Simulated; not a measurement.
Band-structure calculation, with input and output: MoWS$_{4}$ (part 1 of 2)

System: MoWS$_{4}$ (6 atoms in the cell).
Method: DFT, PBE, plane waves, PAW, no spin polarisation.

The structure derives from a Materials Project entry. The geometry comes from this level: r2scan-rvv10 (a point of a series of strains). It belongs to a series of runs on one base structure; here: shear_xy strain -0.6%. Figures and captions count atoms from 1; the log counts them from 0 in places.

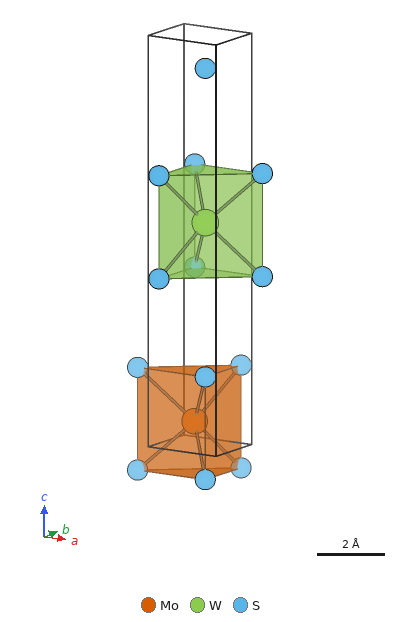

Fig. 1: The structure (polyhedral view of the cell of the calculation, seen slightly off an axis; polyhedra are completed across the faces of the cell).

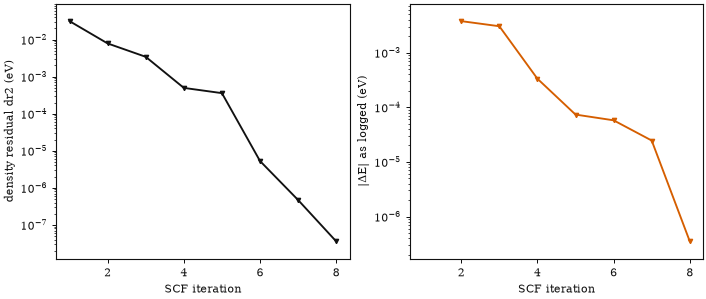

Fig. 2: Convergence of the self-consistent field: density residual dr2 and size of the energy change against the SCF iteration. The residual falls at every step.

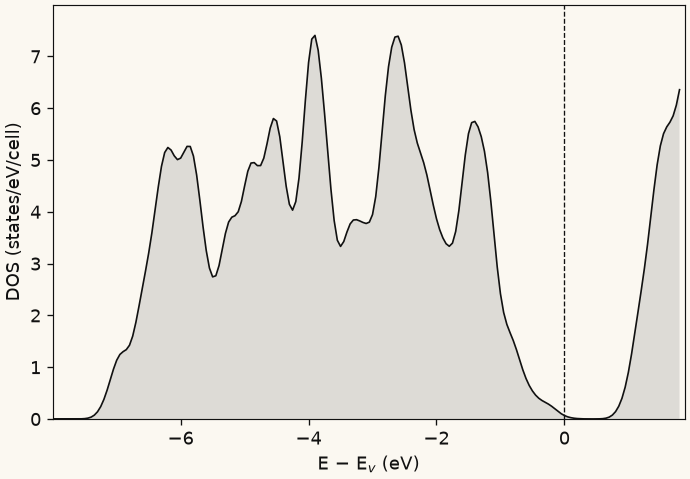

Fig. 3: Density of states (the curve is built from the levels of the k mesh with Gaussians 0.3 eV wide, which also blur the band edges), with energies from the valence-band top. There is a gap of 0.94 eV on the k-point mesh. The curves stop near 1.4 eV above the Fermi level, where the computed bands end. Small ripples come from the finite k-point mesh.

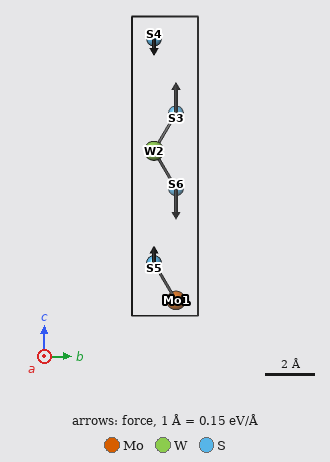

Fig. 4: Forces on the atoms as black arrows (ball-and-stick view of the cell of the calculation, along the a axis; atoms are numbered from 1 in the order of the input); the smallest are left out. The largest act on S3, S6 (0.20 eV/Å); S4, S5 (0.11 eV/Å). The geometry is not a stationary point of this energy.

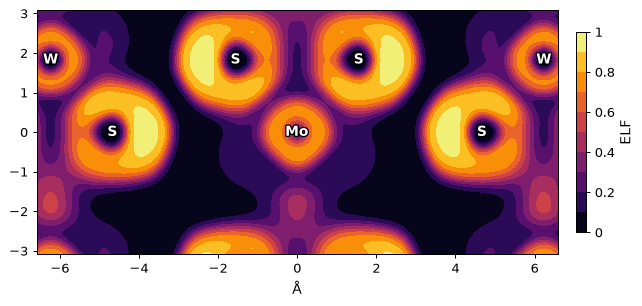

Fig. 5: ELF on the (010) plane of the conventional cell. Mo–S (2.40 Å): the ELF is about 0.45 at the midpoint. W–S (2.40 Å): the ELF is about 0.50 at the midpoint. The strong features right at Mo and W lie inside the PAW spheres (semicore, d or f shells) and say nothing about bonding. The fields are those of the smooth PAW valence density.

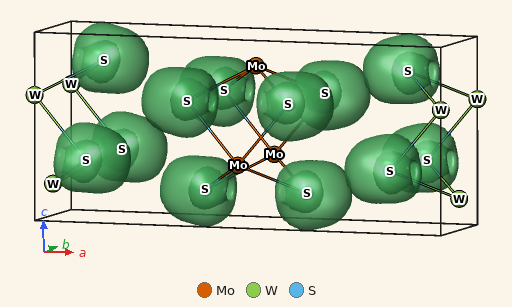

Fig. 6: Isosurface of the electron localisation function at 0.75 (green), seen slightly off an axis. Only the valence region is drawn (cores and ρ < 0.01 e/Å³ removed). Sticks mark near contacts. The outline is the cell set on symmetry axes. Profiles from the grid: Mo–S (2.40 Å): the ELF is about 0.45 at the midpoint. W–S (2.40 Å): the ELF is about 0.50 at the midpoint.

The input and output of the run follow.

Input file
```yaml
crystal:
  lattice:
    - [3.1713962896, -0.0093556191, 0.0]
    - [-1.5938003486, 2.7511875618, 0.0]
    - [0.0, 0.0, 12.463663756]
  atoms:
    - { symbol: Mo, position: [0.3333934241, 0.6666503091, 0.050934165] }
    - { symbol: W, position: [0.6665925768, 0.3333499869, 0.550934165] }
    - { symbol: S, position: [0.3338503477, 0.6666915434, 0.6762791468] }
    - { symbol: S, position: [0.6661566519, 0.3333083086, -0.0739263947] }
    - { symbol: S, position: [0.6661566519, 0.3333083086, 0.1757947247] }
    - { symbol: S, position: [0.3338503477, 0.6666915434, 0.4255891832] }
kpoints:
  mp_grid: { grid: [12, 12, 2] }
  band_path:
    path:
      - [0.0, 0.0, 0.0]
      - [0.5, 0.0, 0.0]
      - [0.3333333333, 0.3333333333, 0.0]
      - [0.0, 0.0, 0.5]
      - [0.5, 0.0, 0.5]
      - [0.3333333333, 0.3333333333, 0.5]
      - [0.333333, 0.335938, 0.0]
    npoints: 1
hamiltonian:
  xc: pbe
scf:
  occupations: { method: fermi_dirac, width: 0.02 }
  n_extra_bands: 5
output:
  forces: true
  stress: true
  eigenvalues: true
  write_density: true
  write_potential: true
  elf: true
  volumetric_format: npy
```

Launch command:
```bash
dft run input.yaml --threads 4 --pin off --max-ram 4608MiB --backend cpu --events-out ev --progress --plain --runs-dir out
```

Log
```
scf.n_extra_bands = 5 over 26 filled bands (N_el = 52.0): the run solves 31 bands
Engine: dft, aarch64-unknown-linux-gnu
Pseudopotentials: kind: paw
Pseudopotential: Mo, paw, valence charge 14, recommended cutoff 420 eV (normal), Mo.paw
Pseudopotential: W, paw, valence charge 14, recommended cutoff 420 eV (normal), W.paw
Pseudopotential: S, paw, valence charge 6, recommended cutoff 420 eV (normal), S.paw
Functional definition: PBE
  parameter kappa = 0.804
  parameter beta = 0.06672455060314922
  exchange = pbe_x(kappa = kappa, mu = beta*pi^2/3)
  correlation = pbe_c(beta = beta)
Crystal: 6 atoms, lattice volume = 108.561 Å³
Basis set: ecut = 420 eV, 2109 PW (Γ), exchange–correlation on 48×48×180 points (8 copies of the dense FFT grid, shifted against one another)
Bands: 31, of which v1, the nominal top of the filled ones, is band 26 counted from 1 (25 counted from 0)
Symmetry: 2 space group operations
Space group: Pm (ITA 6), of the structure as read, at distance tolerance 4.8e-5 Å
k-points: 148 of 288 (time reversal used)
Non-local potential: Mo, projectors of the file, l = 0: 3, l = 1: 2, l = 2: 2, l = 3: 1
Non-local potential: W, projectors of the file, l = 0: 3, l = 1: 2, l = 2: 2, l = 3: 1
Non-local potential: S, projectors of the file, l = 0: 2, l = 1: 2, l = 2: 2
PAW form: soft (Blöchl's): semilocal exchange-correlation on the pseudo side does not see the compensation charge
PAW one-centre angular grid: Mo, 590 points (default); XC on 64 Gauss nodes
PAW one-centre angular grid: W, 590 points (default); XC on 64 Gauss nodes
PAW one-centre angular grid: S, 110 points (default); XC on 64 Gauss nodes
Initial density: superposition of atomic densities (neutral atoms: chi_scale 0, normalization atom), corrected by the library's trained network
Initial wavefunctions: pseudopotential atomic-orbital guess
Functional: x = pbe(κ = 0.804, μ = 0.2195149727645171), c = pbe(β = 0.06672455060314922)
SCF iter   1: F=—  HF=-18954.166875 eV  |F-HF|=—  |Δ(HF+E_count)|=         —  Δρ=5.38e-3  dr2=3.14e-2  ethr=1.77e-3  ⟨swp⟩=6.7  Hψ=21812  notcnv=0
preconditioner: auto → Resta (q_TF=auto, 2.413 Å⁻¹)  ε∞=8.2  [insulator: Δε(μ)=0.988 eV  Ē_g=7.943 eV  σ=0.020 eV  W_gap=1.00  n_scr=26 (ndim 8)  ℏωp=21.4 eV  f_vac=0.022  D(μ)=0.00/eV (n_scr^D=0)  ε∞_Penn≈8.2]
SCF iter   2: F=—  HF=-18954.170645 eV  |F-HF|=—  |Δ(HF+E_count)|=   3.77e-3  Δρ=2.98e-3  dr2=7.85e-3  ethr=6.03e-5  ⟨swp⟩=2.1  Hψ=6727  notcnv=0  defer=136
SCF iter   3: F=—  HF=-18954.173687 eV  |F-HF|=—  |Δ(HF+E_count)|=   3.04e-3  Δρ=9.49e-4  dr2=3.42e-3  ethr=1.51e-5  ⟨swp⟩=2.3  Hψ=6898  notcnv=0  defer=137
SCF iter   4: F=—  HF=-18954.173354 eV  |F-HF|=—  |Δ(HF+E_count)|=   3.33e-4  Δρ=3.95e-4  dr2=4.96e-4  ethr=6.58e-6  ⟨swp⟩=2.2  Hψ=6461  notcnv=0  defer=137
SCF iter   5: F=—  HF=-18954.173281 eV  |F-HF|=—  |Δ(HF+E_count)|=   7.35e-5  Δρ=3.37e-4  dr2=3.58e-4  ethr=9.53e-7  ⟨swp⟩=2.0  Hψ=6520  notcnv=0  defer=137
SCF iter   6: F=—  HF=-18954.173223 eV  |F-HF|=—  |Δ(HF+E_count)|=   5.77e-5  Δρ=6.63e-5  dr2=5.28e-6  ethr=6.89e-7  ⟨swp⟩=2.0  Hψ=5994  notcnv=0  defer=137
SCF iter   7: F=—  HF=-18954.173248 eV  |F-HF|=—  |Δ(HF+E_count)|=   2.46e-5  Δρ=1.76e-5  dr2=4.68e-7  ethr=1.02e-8  ⟨swp⟩=2.0  Hψ=6906  notcnv=0  defer=137
SCF iter   8: F=-18954.173248 eV  HF=-18954.173248 eV  |F-HF|=1.23e-8  |Δ(HF+E_count)|=   3.51e-7  Δρ=4.58e-6  dr2=3.58e-8  ethr=1.92e-10  ⟨swp⟩=13.9  Hψ=35503  notcnv=0
SCF 1 converged in 8 iterations: F = -18954.173248 eV  dr2 = 3.58e-8
  greatest PAW one-centre occupation: 1.000 electrons in one spin orbital (limit 2), on the W atom at site 1 (counted from 0), in its partial waves of l = 0
NSCF: frozen V_eff on 7 k-points
SCF converged after 8 iterations
Free energy (F): -18954.173248 eV
Harris-Foulkes:  -18954.173248 eV  (|F-HF|=1.23e-8)
Internal energy: -18954.173248 eV  (E = F + TS)
E sigma→0 (E₀):  -18954.173248 eV
Fermi energy:    11.494359 eV
--- Per-component energies (eV) ---
  E_band       = -356.557801
  E_kinetic    = 1323.172227
  E_local      = -3831.461055  (includes V_loc(G=0)·N_el)
  E_nonlocal   = 256.577209
  E_hartree    = 1502.098139
  E_xc         = -841.039490
  E_vxc        = -820.554999  (∫ρ·V_xc dr)
  E_paw        = -14164.710866  (= ΣΔE_a)
  E_vpaw       = -288.490254  (= ΣTr[D̂ρ^β])
  E_aug_tail   = -0.000027  (compensation charges beyond the density's cutoff)
  E_ewald      = -3198.809384
  E_smearing   = -0.000000  (= −TS)
  E_closure    = 0.000000  (closes the sum)
  Σ components = -18954.173248   (vs F -18954.173248, Δ=0.00e0)
--- Forces (eV/Å), atoms counted from 1 ---
  atom   1  Mo     0.00255118    -0.00001989     0.00000000
  atom   2  W     -0.00312849     0.00001647    -0.00000000
  atom   3  S      0.00180844    -0.00001747     0.19675169
  atom   4  S     -0.00151969     0.00001914    -0.10911776
  atom   5  S     -0.00151969     0.00001914     0.10911776
  atom   6  S      0.00180844    -0.00001747    -0.19675169
  max |Σ_I F_I| component: 1.87e-7 eV/Å
--- Stress (GPa, compression-positive) ---
        2.380981       0.515822       0.000000
        0.515822       2.386574       0.000000
        0.000000       0.000000       3.759206
  P = ⅓ Tr σ = 2.8423 GPa (28.423 kbar)
--- Band table (eV; the first three rows and the last of 148) ---
  k-point 0: bands = ["-63.4368", "-50.5528", "-27.7276", "-27.5708", "-27.5607", "-24.7000", "-24.4871", "-24.4776", "-4.3788", "-3.8498", "-2.8153", "-2.4157", "3.8026", "4.8744", "7.4988", "7.5553", "7.6174", "7.6248", "7.6811", "8.7475", "8.7857", "8.8278", "8.8699", "9.6263", "9.9276", "11.0434", "13.0609", "13.0941", "13.2887", "13.3427", "13.3771"]
  k-point 1: bands = ["-63.4368", "-50.5528", "-27.7276", "-27.5708", "-27.5607", "-24.7000", "-24.4871", "-24.4776", "-4.3662", "-3.8858", "-2.6761", "-2.5364", "4.0147", "4.5383", "7.5557", "7.6168", "7.6253", "7.6804", "8.3098", "8.4233", "8.7532", "8.7910", "8.8223", "8.8649", "10.6611", "10.8300", "13.0577", "13.0911", "13.2968", "13.3466", "13.3919"]
  k-point 2: bands = ["-63.4356", "-50.5502", "-27.7232", "-27.5907", "-27.5702", "-24.6948", "-24.5098", "-24.4876", "-4.2630", "-3.7453", "-2.7679", "-2.3786", "3.9364", "4.9965", "7.2879", "7.2888", "7.4175", "7.7055", "7.7608", "8.3631", "8.5990", "8.6687", "8.8936", "9.7955", "9.9322", "10.8383", "12.9628", "13.0997", "13.1960", "13.2587", "13.3200"]
  k-point 147: bands = ["-63.4194", "-50.5140", "-27.9136", "-27.6635", "-27.6413", "-24.8698", "-24.6222", "-24.5656", "-2.2191", "-2.0114", "-1.9240", "-1.7978", "3.9213", "4.4425", "5.2311", "5.3586", "6.0884", "6.2119", "7.0705", "7.1285", "8.3077", "8.3553", "9.2362", "9.3393", "9.5250", "9.6207", "12.5644", "13.0880", "13.3674", "13.8337", "14.1864"]
```

File bands.tsv
```
# k_distance	band_0	band_1	band_2	band_3	band_4	band_5	band_6	band_7	band_8	band_9	band_10	band_11	band_12	band_13	band_14	band_15	band_16	band_17	band_18	band_19	band_20	band_21	band_22	band_23	band_24	band_25	band_26	band_27	band_28	band_29	band_30
# fermi_ev = 11.494359
# lock_threshold_ev = 1e-6
# [0, 0, 0] at k_distance = 0.000000
# [0.5, 0, 0] at k_distance = 1.146783
# [0.3333333333, 0.3333333333, 0] at k_distance = 1.805503
# [0, 0, 0.5] at k_distance = 3.153470
# [0.5, 0, 0.5] at k_distance = 4.300253
# [0.3333333333, 0.3333333333, 0.5] at k_distance = 4.958974
# [0.333333, 0.335938, 0] at k_distance = 5.211104
# levels_relative_to = fermi_ev
# free_energy_ev = -18954.173248
# largest_residual_norms_ev = 7.816e-4 1.147e-3 2.141e-4 2.415e-4 2.368e-4 2.667e-4 2.441e-4 2.460e-4 8.363e-4 9.629e-4 6.037e-4 8.265e-4 6.223e-4 7.141e-4 6.849e-4 6.602e-4 6.566e-4 1.344e-3 8.492e-4 7.364e-4 6.573e-4 7.064e-4 5.505e-4 8.239e-4 1.244e-3 1.122e-3 9.574e-4 9.739e-4 6.790e-4 1.225e-3 1.204e-3
```

Cost: the PBE single point behind this (6 atoms in its input) needed 17 s of wall time on 4 threads of Arm Neoverse V1, with a peak memory of 0.67 GiB. The host was shared, so the time is rough. The program was a development build.
